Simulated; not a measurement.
## Two runs on BN

System: BN (2 atoms in the cell).
Method of the first run: DFT LDA, scalar-relativistic, plane waves, PAW, no spin polarisation.

The structure derives from a Materials Project entry. Text and figures count atoms from 1; the logs count them from 0 in places.

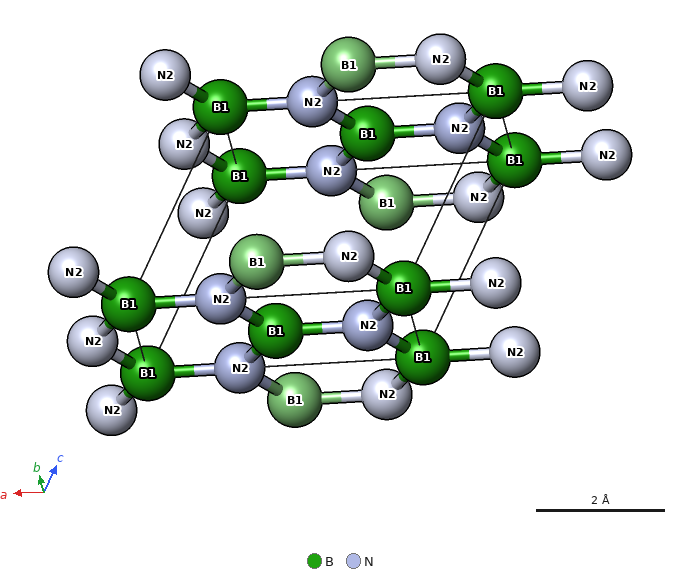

The structure as given in the input (ball-and-stick view of the cell 2 times as large as that of the calculation, set on its symmetry axes, seen at an oblique angle; neighbours outside the cell are drawn fainter; atoms are numbered from 1 in the order of the input). Near neighbours in the crystal (not all of them lie inside the picture): B has 3 N at 1.39 to 1.44 Å; N has 3 B at 1.39 to 1.44 Å.

Input, the first run:
```yaml
crystal:
  lattice:
    - [1.1885656941, 0.7223354983, 3.3729344033]
    - [-1.1885656941, 0.7223354983, 3.3729344033]
    - [0.0, -1.4446709967, 3.3729344033]
  atoms:
    - { symbol: B, position: [0.9996712, 0.9996712, 0.9996712] }
    - { symbol: "N", position: [0.3327618, 0.3327618, 0.3327618] }
basis:
  ecutwfc: 420
kpoints:
  mp_grid: { grid: [12, 12, 12] }
hamiltonian:
  xc: lda
scf:
  occupations: { method: gaussian, width: 0.05 }
output:
  forces: true
  stress: true
  eigenvalues: true
```

Launched with:
```bash
dft run input.yaml --threads 1 --pin off --max-ram 2560MiB --backend cpu --events-out ev --progress --plain --runs-dir out
```

Hardware: 1 thread of Intel Xeon @ 2.50GHz (Skylake/Cascade Lake), 189 GiB of memory available, shared host.

Output, shortened to warnings, some set-up lines, iterations and results (the first run):
```
Basis set: ecut = 420 eV, 325 PW (Γ), FFT grids on a1−a2, a1−a3, a1
Symmetry: 2 space group operations
k-points: 476 of 1728 (time reversal used)
Initial density: superposition of atomic densities (neutral atoms: chi_scale 0, normalization atom), corrected by the library's trained network
[...]
SCF iter   1: F=—  HF=-526.237371 eV  |F-HF|=—  |Δ(HF+E_count)|=         —  Δρ=8.49e-3  dr2=1.21e-2  ethr=1.77e-3  ⟨swp⟩=4.1  Hψ=24834  notcnv=0
SCF iter   2: F=—  HF=-526.234363 eV  |F-HF|=—  |Δ(HF+E_count)|=   3.01e-3  Δρ=3.96e-3  dr2=1.15e-3  ethr=1.52e-4  ⟨swp⟩=2.3  Hψ=9857  notcnv=0
SCF iter   3: F=—  HF=-526.234018 eV  |F-HF|=—  |Δ(HF+E_count)|=   3.46e-4  Δρ=1.47e-3  dr2=1.51e-4  ethr=1.43e-5  ⟨swp⟩=2.7  Hψ=6122  notcnv=0
SCF iter   4: F=—  HF=-526.233975 eV  |F-HF|=—  |Δ(HF+E_count)|=   4.22e-5  Δρ=3.09e-4  dr2=6.79e-6  ethr=1.89e-6  ⟨swp⟩=1.0  Hψ=3836  notcnv=0
SCF iter   5: F=—  HF=-526.233974 eV  |F-HF|=—  |Δ(HF+E_count)|=   1.43e-6  Δρ=3.05e-5  dr2=6.28e-8  ethr=8.49e-8  ⟨swp⟩=1.7  Hψ=4994  notcnv=0
SCF iter   6: F=-526.233974 eV  HF=-526.233974 eV  |F-HF|=1.03e-9  |Δ(HF+E_count)|=   3.55e-9  Δρ=4.12e-6  dr2=1.45e-9  ethr=7.85e-10  ⟨swp⟩=2.5  Hψ=14156  notcnv=0
SCF 1 converged in 6 iterations: F = -526.233974 eV  dr2 = 1.45e-9
SCF converged after 6 iterations
Free energy (F): -526.233974 eV
Harris-Foulkes:  -526.233974 eV  (|F-HF|=1.03e-9)
Internal energy: -526.233974 eV  (E = F + TS)
E sigma→0 (E₀):  -526.233974 eV
Fermi energy:    6.801953 eV
--- Per-component energies (eV) ---
  E_band       = -19.941897
  E_kinetic    = 186.933342
  E_local      = -364.803407  (includes V_loc(G=0)·N_el)
  E_nonlocal   = 60.871146
  E_hartree    = 118.365049
  E_xc         = -91.977782
  E_vxc        = -114.726186  (∫ρ·V_xc dr)
  E_paw        = -192.288806  (= ΣΔE_a)
  E_vpaw       = -24.946794  (= ΣTr[D̂ρ^β])
  E_aug_tail   = 0.000095  (compensation charges beyond the density's cutoff)
  E_ewald      = -243.459489
  E_core_change = 0.125878  (= ΣΔE_core)
  E_smearing   = -0.000000  (= −TS)
  E_closure    = -0.000000  (closes the sum)
  Σ components = -526.233974   (vs F -526.233974, Δ=0.00e0)
--- Forces (eV/Å), atoms counted from 1 ---
  atom   1  B      0.00000000     0.87368770    -0.00559121
  atom   2  N     -0.00000000    -0.87369761     0.00567415
  max |Σ_I F_I| component: 8.29e-5 eV/Å
--- Stress (GPa, compression-positive) ---
       46.368834      -0.000000       0.000000
       -0.000000       3.685112       0.125186
        0.000000       0.125186      -0.983433
  P = ⅓ Tr σ = 16.3568 GPa (163.568 kbar)
```

The input of the second run differs as follows (lines with − go, lines with + come):
```diff
-    - [1.1885656941, 0.7223354983, 3.3729344033]
-    - [-1.1885656941, 0.7223354983, 3.3729344033]
+    - [1.2823998278, 0.7223354983, 3.3729344033]
+    - [-1.2823998278, 0.7223354983, 3.3729344033]
-basis:
-  ecutwfc: 420
+accuracy: medium
```

What does this change do to the results?

With the same functional and potentials, the second run lies 30.4 meV per atom lower (other lines of the input change too). The gap on the mesh goes from 4.03 to 3.98 eV. The pressure goes from 16.36 to −12.29 GPa. The largest force goes from 0.874 to 0.252 eV/Å. The volume per atom goes from 8.69 to 9.37 Å³. The number of SCF iterations is the same. The plane waves at Γ go from 325 to 371.

Output, shortened to warnings, some set-up lines, iterations and results (the second run):
```
Basis set: ecut = 420 eV, 371 PW (Γ), FFT grids on a1−a3, a2−a3, a3
Symmetry: 2 space group operations
k-points: 476 of 1728 (time reversal used)
Initial density: superposition of atomic densities (neutral atoms: chi_scale 0, normalization atom), corrected by the library's trained network
[...]
SCF iter   1: F=—  HF=-526.298503 eV  |F-HF|=—  |Δ(HF+E_count)|=         —  Δρ=9.24e-3  dr2=1.44e-2  ethr=1.77e-3  ⟨swp⟩=4.0  Hψ=24777  notcnv=0
SCF iter   2: F=—  HF=-526.295444 eV  |F-HF|=—  |Δ(HF+E_count)|=   3.06e-3  Δρ=4.50e-3  dr2=1.88e-3  ethr=1.80e-4  ⟨swp⟩=2.3  Hψ=9839  notcnv=0
SCF iter   3: F=—  HF=-526.294909 eV  |F-HF|=—  |Δ(HF+E_count)|=   5.35e-4  Δρ=1.67e-3  dr2=2.25e-4  ethr=2.34e-5  ⟨swp⟩=2.7  Hψ=6060  notcnv=0
SCF iter   4: F=—  HF=-526.294859 eV  |F-HF|=—  |Δ(HF+E_count)|=   5.06e-5  Δρ=2.32e-4  dr2=4.99e-6  ethr=2.81e-6  ⟨swp⟩=1.0  Hψ=3832  notcnv=0
SCF iter   5: F=—  HF=-526.294858 eV  |F-HF|=—  |Δ(HF+E_count)|=   3.12e-7  Δρ=2.79e-5  dr2=6.84e-8  ethr=6.23e-8  ⟨swp⟩=1.9  Hψ=5347  notcnv=0
SCF iter   6: F=-526.294858 eV  HF=-526.294858 eV  |F-HF|=2.92e-9  |Δ(HF+E_count)|=   8.56e-9  Δρ=7.12e-6  dr2=4.51e-9  ethr=8.55e-10  ⟨swp⟩=2.3  Hψ=14663  notcnv=0
SCF 1 converged in 6 iterations: F = -526.294858 eV  dr2 = 4.51e-9
SCF converged after 6 iterations
Free energy (F): -526.294858 eV
Harris-Foulkes:  -526.294858 eV  (|F-HF|=2.92e-9)
Internal energy: -526.294858 eV  (E = F + TS)
E sigma→0 (E₀):  -526.294858 eV
Fermi energy:    6.083633 eV
--- Per-component energies (eV) ---
  E_band       = -23.104422
  E_kinetic    = 181.022055
  E_local      = -351.514327  (includes V_loc(G=0)·N_el)
  E_nonlocal   = 59.437954
  E_hartree    = 112.474313
  E_xc         = -90.541956
  E_vxc        = -112.885272  (∫ρ·V_xc dr)
  E_paw        = -191.502841  (= ΣΔE_a)
  E_vpaw       = -24.112973  (= ΣTr[D̂ρ^β])
  E_aug_tail   = 0.000094  (compensation charges beyond the density's cutoff)
  E_ewald      = -245.796029
  E_core_change = 0.125878  (= ΣΔE_core)
  E_smearing   = -0.000000  (= −TS)
  E_closure    = -0.000000  (closes the sum)
  Σ components = -526.294858   (vs F -526.294858, Δ=0.00e0)
--- Forces (eV/Å), atoms counted from 1 ---
  atom   1  B      0.00000000    -0.25166769     0.00010878
  atom   2  N      0.00000000     0.25166995    -0.00003375
  max |Σ_I F_I| component: 7.50e-5 eV/Å
--- Stress (GPa, compression-positive) ---
      -26.377580       0.000000       0.000000
        0.000000      -9.533328      -0.063184
        0.000000      -0.063184      -0.948115
  P = ⅓ Tr σ = -12.2863 GPa (-122.863 kbar)
```

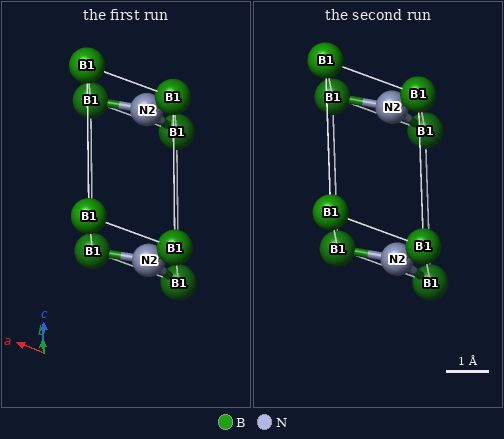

The two input geometries at one scale (ball-and-stick view of the reduced cell, seen at an oblique angle). No atom moves by more than 0.005 Å relative to the cell. The drawn cell changes as follows: a 2.377 → 2.565 Å (+7.9 %), b 2.472 → 2.518 Å (+1.9 %), c 3.648 → 3.680 Å (+0.9 %), α 70.7° → 69.7°, β 71.0° → 69.6°, γ 61.3° → 59.4°; the volume changes by +7.9 %. Among the contacts that change: B1–N2 1.391 → 1.472 Å.

The two runs side by side:

```tsv
quantity	the first run	the second run
outcome	converged	converged
free energy per atom (eV)	−263.1170	−263.1474
gap on the mesh (eV)	4.03	3.98
pressure (GPa)	16.36	−12.29
volume per atom (Å³)	8.69	9.37
largest force (eV/Å)	0.874	0.252
SCF iterations	6	6
irreducible k-points	476	476
plane waves at Γ	325	371
wall time (shared host)	13 s	15 s
```
